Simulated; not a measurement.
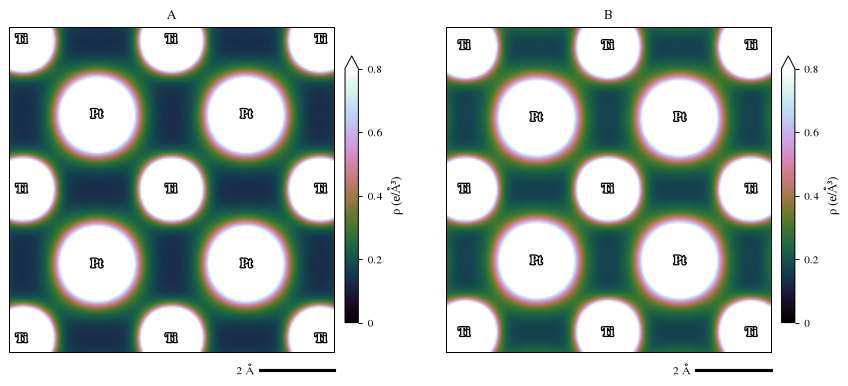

TiPt$_{3}$. The valence electron density of two cells that differ in size, on the (001) plane of each (indices in the axes of the calculation cell), at one length scale and on one colour scale; one has 14.4 and the other 16.3 Å³ an atom.

Space group Pm-3m; computed without spin polarisation.

All numbers below come from an electronic-structure code, DFT PBEsol, scalar-relativistic, plane waves, PAW.

Core electrons are frozen (PAW), and the valence fields are smoothed inside the atomic spheres.

The larger cell:

```
CELL_PARAMETERS angstrom
4.02523 0.00000 0.00000
0.00000 4.02523 0.00000
0.00000 0.00000 4.02523
ATOMIC_POSITIONS crystal
Ti 0.00000 0.00000 0.00000
Pt 0.00000 0.50000 0.50000
Pt 0.50000 0.00000 0.50000
Pt 0.50000 0.50000 0.00000
```

The smaller cell: a = 3.860 Å, b = 3.860 Å, c = 3.860 Å, α = 90.00°, β = 90.00°, γ = 90.00°.

### Which is the denser cell? Describe the effect of the change.

Panel B is the smaller cell, by 12 % in volume. From the larger cell to the smaller, the shortest Ti–Pt contact goes from 2.85 to 2.73 Å, and the density at its midpoint from 0.27 to 0.33 e/Å³; the pressure goes from −20 to 9 GPa.

Two timed runs behind this (PBEsol single point; inputs of 4 atoms) took 11 s of wall time each, on one thread of Arm Neoverse V2. Launch command: `dft run input.yaml --threads 1 --pin off --max-ram 2560MiB --backend cpu --events-out ev --progress --plain --runs-dir out`. The hosts were shared, so the times are rough. The program was a development build.
